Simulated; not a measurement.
**Run report: N, molecular dynamics (part 1 of 2)**

- system: N (16 atoms in the cell)
- method: DFT PBE+D3(BJ), scalar-relativistic, plane waves, PAW

The structure derives from a Materials Project entry. The run did not end well. It belongs to a series of runs on one base structure; here: dynamics (NVT, Langevin thermostat) at 450 K, volume × 1.01. Figures and captions count atoms from 1; the log counts them from 0 in places.

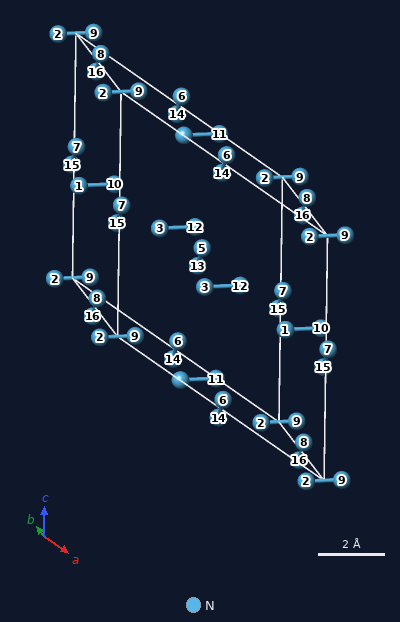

The structure as given in the input (ball-and-stick view of the cell of the calculation, seen slightly off an axis; atoms are numbered from 1 in the order of the input).

Input file:
```yaml
crystal:
  lattice:
    - [4.0976303819, 4.0976303819, -5.3636738896]
    - [-4.0976303819, 4.0976303819, 5.3636738896]
    - [4.0976303819, -4.0976303819, 5.3636738896]
  atoms:
    - { symbol: "N", position: [0.9042752, 0.4521376, 0.4521376] }
    - { symbol: "N", position: [0.9042752, 0.9521376, 0.9521376] }
    - { symbol: "N", position: [0.4042752, 0.9521376, 0.4521376] }
    - { symbol: "N", position: [0.4042752, 0.4521376, 0.9521376] }
    - { symbol: "N", position: [0.5, 0.4521376, 0.5478624] }
    - { symbol: "N", position: [0.5, 0.9521376, 0.0478624] }
    - { symbol: "N", position: [0.0, 0.9521376, 0.5478624] }
    - { symbol: "N", position: [0.0, 0.4521376, 0.0478624] }
    - { symbol: "N", position: [0.0957248, 0.0478624, 0.0478624] }
    - { symbol: "N", position: [0.0957248, 0.5478624, 0.5478624] }
    - { symbol: "N", position: [0.5957248, 0.5478624, 0.0478624] }
    - { symbol: "N", position: [0.5957248, 0.0478624, 0.5478624] }
    - { symbol: "N", position: [0.5, 0.5478624, 0.4521376] }
    - { symbol: "N", position: [0.5, 0.0478624, 0.9521376] }
    - { symbol: "N", position: [0.0, 0.0478624, 0.4521376] }
    - { symbol: "N", position: [0.0, 0.5478624, 0.9521376] }
basis:
  ecutwfc: 420
kpoints:
  mp_grid: { grid: [2, 2, 2], shift: [0.5, 0.5, 0.5] }
hamiltonian:
  xc: pbe
  dispersion: d3bj
scf:
  occupations: { method: fermi_dirac, width: 0.0388 }
  lower_state_search: "off"
  convergence: { dr2_threshold: 1.0e-07 }
output:
  forces: true
  stress: true
md:
  timestep: 2.0
  n_steps: 38
  ensemble: nvt_langevin
  temperature: 450.0
  initial_velocities: maxwell_boltzmann
  seed: 563
  friction: 0.005
```

Launched with:
```bash
dft run input.yaml --threads 4 --pin off --max-ram 5120MiB --backend cpu --events-out ev --progress --plain --runs-dir out
```

Log:
```
Warning: md: disabling space-group detection — thermal motion breaks the input geometry's symmetry, so no spatial operation reduces the k-mesh or symmetrises the density; time reversal is kept, so that k and −k are solved as one point where they differ and the mesh holds both, and exact exchange and, on two spinor components, a DFT+U term hold to it where the run has them: on two components no moment then forms, and a state that bears one, which a typed moment (crystal.atoms[].spin; refused beside efield: under a hybrid functional) reaches, can lie lower, under hf by electronvolts; crystal.symmetry.detect: false (a key that needs symmetry detection or time reversal refuses this as the deck is read) with time_reversal: false beside it drops time reversal too
Warning: output.stress: scf.convergence.dr2_threshold = 1e-7 eV (the SCF's general default) is looser than the 1.6e-9 eV advised for a printed stress (1e-10 eV for each atom of the cell: 16). What an SCF threshold leaves in a stress goes as its square root, and in the free energy as the threshold itself, and one threshold admits the most on a small cell: of the crystals measured, under no hybrid functional and no lock of the moments, on runs that ended without the residual-converged pass, on stresses that held no estimate of that error, the worst erred by over 100 MPa in a component at 1e-7 eV an atom and by under 5 at 1e-10. Set scf.convergence.dr2_threshold to 1.6e-9 eV or tighter. The threshold is an SCF's pass mark: one that does not reach it within its budget of iterations ends unconverged, or closes short of it on a stop that the run arms, and scf.convergence.dr2_threshold's page says what that costs each kind of run
Engine: dft, x86_64-unknown-linux-gnu
Pseudopotentials: kind: paw
Pseudopotential: N, paw, valence charge 5, recommended cutoff 420 eV (normal), N.paw
Functional definition: PBE
  parameter kappa = 0.804
  parameter beta = 0.06672455060314922
  exchange = pbe_x(kappa = kappa, mu = beta*pi^2/3)
  correlation = pbe_c(beta = beta)
Crystal: 16 atoms, lattice volume = 360.237 Å³
Basis set: ecut = 420 eV, 7045 PW (Γ), exchange–correlation on 108×108×108 points (8 copies of the dense FFT grid, shifted against one another)
Bands: 56, of which v1, the nominal top of the filled ones, is band 40 counted from 1 (39 counted from 0)
Symmetry: 1 space group operations
k-points: 4 of 8 (time reversal used)
Non-local potential: N, projectors of the file, l = 0: 2, l = 1: 2, l = 2: 1
PAW form: soft (Blöchl's): semilocal exchange-correlation on the pseudo side does not see the compensation charge
PAW one-centre angular grid: N, 110 points (default); XC on 64 Gauss nodes
Initial density: superposition of atomic densities (neutral atoms: chi_scale 0, normalization atom), corrected by the library's trained network
Initial wavefunctions: pseudopotential atomic-orbital guess
Functional: x = pbe(κ = 0.804, μ = 0.2195149727645171), c = pbe(β = 0.06672455060314922)
SCF iter   1: F=—  HF=-6145.075259 eV  |F-HF|=—  |Δ(HF+E_count)|=         —  Δρ=4.02e-3  dr2=5.98e-2  ethr=1.77e-3  ⟨swp⟩=6.8  Hψ=923  notcnv=0
preconditioner: auto → Resta (q_TF=auto, 2.123 Å⁻¹)  ε∞=2.8  [insulator: Δε(μ)=7.006 eV  Ē_g=12.917 eV  σ=0.039 eV  W_gap=1.00  n_scr=58 (ndim 8)  ℏωp=17.5 eV  f_vac=0.283  D(μ)=0.00/eV (n_scr^D=0)  ε∞_Penn≈2.8  vacuum switching on, ρ_ref=1.2e-2 e/Å³]
SCF iter   2: F=—  HF=-6145.132964 eV  |F-HF|=—  |Δ(HF+E_count)|=   5.77e-2  Δρ=1.79e-3  dr2=1.25e-2  ethr=7.48e-5  ⟨swp⟩=2.0  Hψ=387  notcnv=0  defer=30
SCF iter   3: F=—  HF=-6145.129714 eV  |F-HF|=—  |Δ(HF+E_count)|=   3.25e-3  Δρ=4.86e-4  dr2=5.39e-4  ethr=1.56e-5  ⟨swp⟩=2.0  Hψ=348  notcnv=0  defer=30
SCF iter   4: F=—  HF=-6145.129910 eV  |F-HF|=—  |Δ(HF+E_count)|=   1.96e-4  Δρ=1.66e-4  dr2=1.02e-4  ethr=6.74e-7  ⟨swp⟩=2.8  Hψ=392  notcnv=0  defer=30
SCF iter   5: F=—  HF=-6145.129901 eV  |F-HF|=—  |Δ(HF+E_count)|=   9.57e-6  Δρ=1.18e-4  dr2=5.11e-5  ethr=1.27e-7  ⟨swp⟩=2.0  Hψ=354  notcnv=0  defer=30
SCF iter   6: F=—  HF=-6145.129862 eV  |F-HF|=—  |Δ(HF+E_count)|=   3.83e-5  Δρ=3.30e-5  dr2=3.98e-6  ethr=6.39e-8  ⟨swp⟩=2.2  Hψ=279  notcnv=0  defer=30
SCF iter   7: F=—  HF=-6145.129862 eV  |F-HF|=—  |Δ(HF+E_count)|=   1.82e-7  Δρ=1.33e-5  dr2=6.51e-7  ethr=4.97e-9  ⟨swp⟩=3.0  Hψ=419  notcnv=0  defer=30
SCF iter   8: F=-6145.129862 eV  HF=-6145.129862 eV  |F-HF|=3.97e-9  |Δ(HF+E_count)|=   9.25e-8  Δρ=2.46e-6  dr2=1.37e-8  ethr=1.25e-10  ⟨swp⟩=3.0  Hψ=811  notcnv=0
SCF 1 converged in 8 iterations: F = -6145.129862 eV  dr2 = 1.37e-8
  greatest PAW one-centre occupation: 0.856 electrons in one spin orbital (limit 2), on the N atom at site 13 (counted from 0), in its partial waves of l = 0
md step     0: t =     0.00 fs  T =   421.9 K  F+E_penalty+E_count = -6145.12986227 eV  E_kin = 0.872505 eV  P_inst = -1.1620 GPa  (8 SCF iters)
Initial density: handed on by an earlier stage of this run
Initial wavefunctions: those handed on with the density
iter 1 solved again at ethr=1.20e-4 eV; its pass at ethr=3.10e-3 eV (dr2=9.61e-2 eV) is discarded
SCF iter   1: F=—  HF=-6145.080508 eV  |F-HF|=—  |Δ(HF+E_count)|=         —  Δρ=7.65e-3  dr2=1.04e-1  ethr=1.20e-4  ⟨swp⟩=2.0  Hψ=1018  notcnv=0
preconditioner: auto → Resta (q_TF=auto, 2.123 Å⁻¹)  ε∞=2.8  [insulator: Δε(μ)=7.148 eV  Ē_g=13.174 eV  σ=0.039 eV  W_gap=1.00  n_scr=58 (ndim 8)  ℏωp=17.5 eV  f_vac=0.255  D(μ)=0.00/eV (n_scr^D=0)  ε∞_Penn≈2.8]
SCF iter   2: F=—  HF=-6145.050464 eV  |F-HF|=—  |Δ(HF+E_count)|=   3.00e-2  Δρ=3.08e-3  dr2=1.26e-2  ethr=1.20e-4  ⟨swp⟩=2.5  Hψ=450  notcnv=0
SCF iter   3: F=—  HF=-6145.048765 eV  |F-HF|=—  |Δ(HF+E_count)|=   1.70e-3  Δρ=1.05e-3  dr2=3.09e-3  ethr=1.57e-5  ⟨swp⟩=2.0  Hψ=448  notcnv=0
SCF iter   4: F=—  HF=-6145.048259 eV  |F-HF|=—  |Δ(HF+E_count)|=   5.06e-4  Δρ=4.00e-4  dr2=2.53e-4  ethr=3.86e-6  ⟨swp⟩=2.0  Hψ=410  notcnv=0
SCF iter   5: F=—  HF=-6145.048263 eV  |F-HF|=—  |Δ(HF+E_count)|=   4.37e-6  Δρ=7.84e-5  dr2=1.53e-5  ethr=3.16e-7  ⟨swp⟩=2.2  Hψ=307  notcnv=0
SCF iter   6: F=—  HF=-6145.048222 eV  |F-HF|=—  |Δ(HF+E_count)|=   4.06e-5  Δρ=4.43e-5  dr2=7.70e-6  ethr=1.91e-8  ⟨swp⟩=2.0  Hψ=350  notcnv=0
SCF iter   7: F=—  HF=-6145.048221 eV  |F-HF|=—  |Δ(HF+E_count)|=   1.10e-6  Δρ=1.02e-5  dr2=4.17e-7  ethr=9.63e-9  ⟨swp⟩=2.0  Hψ=351  notcnv=0
SCF iter   8: F=—  HF=-6145.048221 eV  |F-HF|=—  |Δ(HF+E_count)|=   5.97e-8  Δρ=5.88e-6  dr2=1.40e-7  ethr=1.25e-10  ⟨swp⟩=4.0  Hψ=720  notcnv=0
SCF iter   9: F=-6145.048221 eV  HF=-6145.048221 eV  |F-HF|=1.34e-8  |Δ(HF+E_count)|=   1.98e-8  Δρ=2.45e-6  dr2=2.31e-8  ethr=1.25e-10  ⟨swp⟩=4.0  Hψ=654  notcnv=0
SCF 2 converged in 9 iterations: F = -6145.048221 eV  dr2 = 2.31e-8
  greatest PAW one-centre occupation: 0.859 electrons in one spin orbital (limit 2), on the N atom at site 15 (counted from 0), in its partial waves of l = 0
md step     1: t =     2.00 fs  T =   396.1 K  F+E_penalty+E_count = -6145.04822136 eV  E_kin = 0.819232 eV  P_inst = 1.3439 GPa  (9 SCF iters)
[... from here on the SCF iterations and repeated set-up lines of each step are left out, up to the last step ...]
SCF 3 converged in 9 iterations: F = -6144.917880 eV  dr2 = 4.83e-9
md step     2: t =     4.00 fs  T =   339.9 K  F+E_penalty+E_count = -6144.91787954 eV  E_kin = 0.702978 eV  P_inst = 2.8990 GPa  (9 SCF iters)
SCF 4 converged in 8 iterations: F = -6145.095795 eV  dr2 = 3.14e-8
md step     3: t =     6.00 fs  T =   426.3 K  F+E_penalty+E_count = -6145.09579539 eV  E_kin = 0.881688 eV  P_inst = 2.0255 GPa  (8 SCF iters)
SCF 5 converged in 8 iterations: F = -6145.101343 eV  dr2 = 7.91e-8
md step     4: t =     8.00 fs  T =   444.8 K  F+E_penalty+E_count = -6145.10134298 eV  E_kin = 0.919959 eV  P_inst = -0.1166 GPa  (8 SCF iters)
SCF 6 converged in 7 iterations: F = -6144.957078 eV  dr2 = 8.38e-8
md step     5: t =    10.00 fs  T =   402.9 K  F+E_penalty+E_count = -6144.95707759 eV  E_kin = 0.833329 eV  P_inst = -1.7822 GPa  (7 SCF iters)
SCF 7 converged in 7 iterations: F = -6145.003585 eV  dr2 = 1.67e-8
md step     6: t =    12.00 fs  T =   402.9 K  F+E_penalty+E_count = -6145.00358536 eV  E_kin = 0.833284 eV  P_inst = -1.9533 GPa  (7 SCF iters)
SCF 8 converged in 7 iterations: F = -6145.122201 eV  dr2 = 1.37e-8
md step     7: t =    14.00 fs  T =   445.2 K  F+E_penalty+E_count = -6145.12220110 eV  E_kin = 0.920706 eV  P_inst = -0.5630 GPa  (7 SCF iters)
SCF 9 converged in 7 iterations: F = -6145.025701 eV  dr2 = 2.62e-8
md step     8: t =    16.00 fs  T =   425.0 K  F+E_penalty+E_count = -6145.02570100 eV  E_kin = 0.879055 eV  P_inst = 1.5040 GPa  (7 SCF iters)
SCF 10 converged in 7 iterations: F = -6144.971896 eV  dr2 = 4.60e-8
md step     9: t =    18.00 fs  T =   410.7 K  F+E_penalty+E_count = -6144.97189582 eV  E_kin = 0.849417 eV  P_inst = 2.3648 GPa  (7 SCF iters)
SCF 11 converged in 8 iterations: F = -6145.099717 eV  dr2 = 3.22e-8
md step    10: t =    20.00 fs  T =   445.0 K  F+E_penalty+E_count = -6145.09971652 eV  E_kin = 0.920366 eV  P_inst = 1.1735 GPa  (8 SCF iters)
SCF 12 converged in 6 iterations: F = -6145.038885 eV  dr2 = 6.75e-8
md step    11: t =    22.00 fs  T =   415.6 K  F+E_penalty+E_count = -6145.03888536 eV  E_kin = 0.859515 eV  P_inst = -0.6929 GPa  (6 SCF iters)
SCF 13 converged in 7 iterations: F = -6144.901980 eV  dr2 = 6.93e-8
md step    12: t =    24.00 fs  T =   369.6 K  F+E_penalty+E_count = -6144.90198048 eV  E_kin = 0.764332 eV  P_inst = -1.8543 GPa  (7 SCF iters)
SCF 14 converged in 7 iterations: F = -6144.981078 eV  dr2 = 1.94e-8
md step    13: t =    26.00 fs  T =   396.8 K  F+E_penalty+E_count = -6144.98107841 eV  E_kin = 0.820719 eV  P_inst = -1.5334 GPa  (7 SCF iters)
SCF 15 converged in 7 iterations: F = -6145.058615 eV  dr2 = 1.64e-8
md step    14: t =    28.00 fs  T =   430.3 K  F+E_penalty+E_count = -6145.05861532 eV  E_kin = 0.889854 eV  P_inst = 0.1696 GPa  (7 SCF iters)
SCF 16 converged in 7 iterations: F = -6144.901532 eV  dr2 = 1.90e-8
md step    15: t =    30.00 fs  T =   337.5 K  F+E_penalty+E_count = -6144.90153215 eV  E_kin = 0.698002 eV  P_inst = 1.9494 GPa  (7 SCF iters)
SCF 17 converged in 7 iterations: F = -6144.886251 eV  dr2 = 2.81e-8
md step    16: t =    32.00 fs  T =   308.1 K  F+E_penalty+E_count = -6144.88625055 eV  E_kin = 0.637221 eV  P_inst = 2.1999 GPa  (7 SCF iters)
SCF 18 converged in 7 iterations: F = -6145.033037 eV  dr2 = 2.07e-8
md step    17: t =    34.00 fs  T =   387.2 K  F+E_penalty+E_count = -6145.03303656 eV  E_kin = 0.800710 eV  P_inst = 0.7476 GPa  (7 SCF iters)
SCF 19 converged in 7 iterations: F = -6144.910690 eV  dr2 = 2.99e-8
md step    18: t =    36.00 fs  T =   323.0 K  F+E_penalty+E_count = -6144.91069014 eV  E_kin = 0.667935 eV  P_inst = -0.7609 GPa  (7 SCF iters)
SCF 20 converged in 7 iterations: F = -6144.800101 eV  dr2 = 1.73e-8
md step    19: t =    38.00 fs  T =   272.6 K  F+E_penalty+E_count = -6144.80010149 eV  E_kin = 0.563837 eV  P_inst = -1.3278 GPa  (7 SCF iters)
SCF 21 converged in 8 iterations: F = -6144.926685 eV  dr2 = 4.26e-8
md step    20: t =    40.00 fs  T =   303.3 K  F+E_penalty+E_count = -6144.92668531 eV  E_kin = 0.627301 eV  P_inst = -0.7043 GPa  (8 SCF iters)
SCF 22 converged in 7 iterations: F = -6144.958458 eV  dr2 = 1.80e-8
md step    21: t =    42.00 fs  T =   313.8 K  F+E_penalty+E_count = -6144.95845826 eV  E_kin = 0.648986 eV  P_inst = 1.0332 GPa  (7 SCF iters)
SCF 23 converged in 7 iterations: F = -6144.765485 eV  dr2 = 4.73e-8
md step    22: t =    44.00 fs  T =   234.5 K  F+E_penalty+E_count = -6144.76548527 eV  E_kin = 0.485078 eV  P_inst = 2.5034 GPa  (7 SCF iters)
SCF 24 converged in 7 iterations: F = -6144.811207 eV  dr2 = 2.40e-8
md step    23: t =    46.00 fs  T =   243.0 K  F+E_penalty+E_count = -6144.81120706 eV  E_kin = 0.502471 eV  P_inst = 2.0512 GPa  (7 SCF iters)
SCF 25 converged in 7 iterations: F = -6144.932892 eV  dr2 = 1.96e-8
md step    24: t =    48.00 fs  T =   297.4 K  F+E_penalty+E_count = -6144.93289244 eV  E_kin = 0.615040 eV  P_inst = 0.2171 GPa  (7 SCF iters)
SCF 26 converged in 7 iterations: F = -6144.791663 eV  dr2 = 2.42e-8
md step    25: t =    50.00 fs  T =   240.0 K  F+E_penalty+E_count = -6144.79166328 eV  E_kin = 0.496310 eV  P_inst = -1.1859 GPa  (7 SCF iters)
SCF 27 converged in 7 iterations: F = -6144.705908 eV  dr2 = 1.25e-8
md step    26: t =    52.00 fs  T =   218.7 K  F+E_penalty+E_count = -6144.70590844 eV  E_kin = 0.452386 eV  P_inst = -1.2994 GPa  (7 SCF iters)
SCF iter   1: F=—  HF=-6144.838351 eV  |F-HF|=—  |Δ(HF+E_count)|=         —  Δρ=7.02e-4  dr2=6.66e-4  ethr=1.85e-5  ⟨swp⟩=5.5  Hψ=558  notcnv=0  defer=22
automatic band count: iteration 1 solves 52 bands in place of 56: the levels show a gap, and the empty bands left out lie too high to hold charge; the band table lists the bands solved (type scf.n_extra_bands for more)
preconditioner: auto → Resta (q_TF=auto, 2.123 Å⁻¹)  ε∞=2.9  [insulator: Δε(μ)=7.176 eV  Ē_g=12.850 eV  σ=0.039 eV  W_gap=1.00  n_scr=58 (ndim 8)  ℏωp=17.5 eV  f_vac=0.280  D(μ)=0.00/eV (n_scr^D=0)  ε∞_Penn≈2.9]
SCF iter   2: F=—  HF=-6144.838150 eV  |F-HF|=—  |Δ(HF+E_count)|=   2.01e-4  Δρ=2.92e-4  dr2=9.29e-5  ethr=8.32e-7  ⟨swp⟩=2.0  Hψ=372  notcnv=0  defer=22
SCF iter   3: F=—  HF=-6144.838046 eV  |F-HF|=—  |Δ(HF+E_count)|=   1.04e-4  Δρ=5.54e-5  dr2=6.63e-6  ethr=1.16e-7  ⟨swp⟩=2.0  Hψ=346  notcnv=0  defer=22
SCF iter   4: F=—  HF=-6144.838046 eV  |F-HF|=—  |Δ(HF+E_count)|=   3.35e-7  Δρ=3.16e-5  dr2=2.96e-6  ethr=8.29e-9  ⟨swp⟩=2.0  Hψ=342  notcnv=0  defer=22
SCF iter   5: F=—  HF=-6144.838045 eV  |F-HF|=—  |Δ(HF+E_count)|=   3.97e-7  Δρ=8.86e-6  dr2=1.92e-7  ethr=3.70e-9  ⟨swp⟩=2.0  Hψ=266  notcnv=0  defer=22
SCF iter   6: F=—  HF=-6144.838045 eV  |F-HF|=—  |Δ(HF+E_count)|=   2.36e-8  Δρ=5.79e-6  dr2=1.13e-7  ethr=1.25e-10  ⟨swp⟩=4.0  Hψ=672  notcnv=0
SCF iter   7: F=-6144.838045 eV  HF=-6144.838045 eV  |F-HF|=6.49e-10  |Δ(HF+E_count)|=   1.47e-8  Δρ=1.37e-6  dr2=7.56e-9  ethr=1.25e-10  ⟨swp⟩=4.0  Hψ=628  notcnv=0
SCF 28 converged in 7 iterations: F = -6144.838045 eV  dr2 = 7.56e-9
md step    27: t =    54.00 fs  T =   293.4 K  F+E_penalty+E_count = -6144.83804534 eV  E_kin = 0.606699 eV  P_inst = -0.1279 GPa  (7 SCF iters)
```

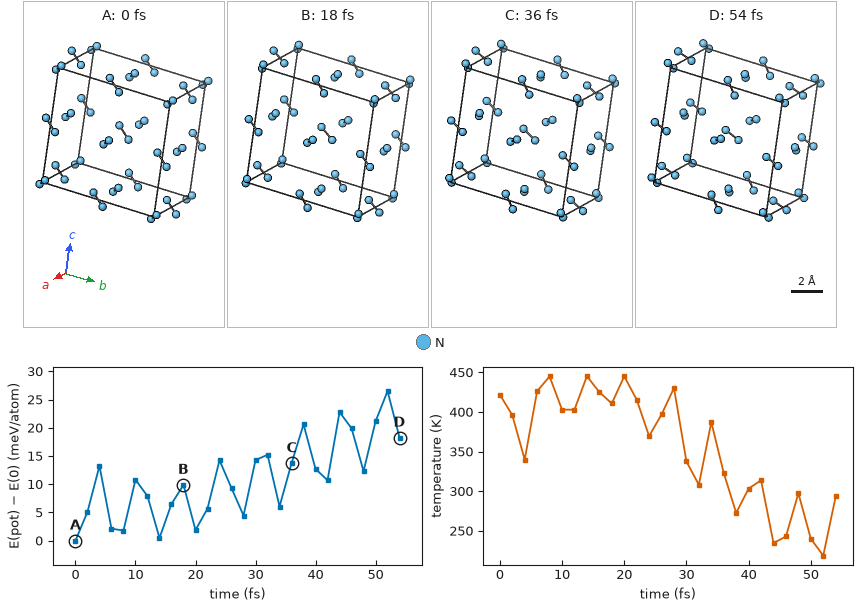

Frames of the molecular dynamics (ball-and-stick, simulation cell, seen slightly off an axis) above the curves, on which the letters mark them. The trajectory kept here has 28 frames over 54 fs. The temperature starts at 422 K, ranges from 219 to 445 K and averages 300 K over the second half. The potential energy ends 18.2 meV/atom above its first value. With the common drift removed, the root-mean-square displacement is 0.37 Å, and N8 has moved furthest (0.63 Å).

```
Step cancelled. What follows is not a result of the run: it is the report of the last solve that finished, which converged after 7 SCF iterations.
Free energy (F): -6144.838045 eV
Harris-Foulkes:  -6144.838045 eV  (|F-HF|=6.49e-10)
Internal energy: -6144.838045 eV  (E = F + TS)
E sigma→0 (E₀):  -6144.838045 eV
Fermi energy:    -1.741752 eV
--- Per-component energies (eV) ---
  E_band       = -842.588250
  E_kinetic    = 2005.212793
  E_local      = -6027.314403  (includes V_loc(G=0)·N_el)
  E_nonlocal   = 767.287311
  E_hartree    = 1942.875455
  E_xc         = -921.715401
  E_vxc        = -1165.824921  (∫ρ·V_xc dr)
  E_paw        = -2036.800248  (= ΣΔE_a)
  E_vpaw       = -307.701140  (= ΣTr[D̂ρ^β])
  E_aug_tail   = 0.001382  (compensation charges beyond the density's cutoff)
  E_ewald      = -1873.506186
  E_disp       = -0.878748  (pairwise vdW)
  E_smearing   = -0.000000  (= −TS)
  E_closure    = 0.000000  (closes the sum)
  Σ components = -6144.838045   (vs F -6144.838045, Δ=0.00e0)
--- Forces (eV/Å), atoms counted from 1 ---
  atom   1  N     -1.26309044    -1.66648451    -0.01314037
  atom   2  N      1.81047223     0.54627030    -0.98188510
  atom   3  N      1.03389443     0.52004007    -0.54599768
  atom   4  N     -0.87200177    -0.73286919     0.28215844
  atom   5  N      0.01475405     0.06169221     0.08859644
  atom   6  N     -0.57474051     1.52170538     0.49714111
  atom   7  N      0.06373106     0.13981143    -0.00415089
  atom   8  N     -1.37098800     1.83727049    -0.55821143
  atom   9  N     -1.85370974    -0.44656909     0.99685668
  atom  10  N      1.19008093     1.71684630    -0.05125999
  atom  11  N      0.86494135     0.57228002    -0.26562935
  atom  12  N     -0.92007257    -0.63442575     0.39366490
  atom  13  N     -0.12955996     0.00398535     0.05680661
  atom  14  N      0.52760867    -1.47303533    -0.34439473
  atom  15  N     -0.05077655    -0.15150651     0.07578333
  atom  16  N      1.52947322    -1.81501134     0.37364972
  max |Σ_I F_I| component: 1.64e-5 eV/Å
--- Stress (GPa, compression-positive) ---
       -0.736953       1.063760       0.109054
        1.063755      -0.234631       0.188094
        0.109052       0.188093       0.048260
  P = ⅓ Tr σ = -0.3078 GPa (-3.078 kbar)
End of that report.
Error: SIGTERM received: cancelled by the caller after 27 completed MD steps
```

Time and hardware: the PBE+D3(BJ) dynamics run behind this (16 atoms in its input) was stopped at its time limit after 2.2 min of wall time on 4 threads (processor not recorded). The program was a development build.
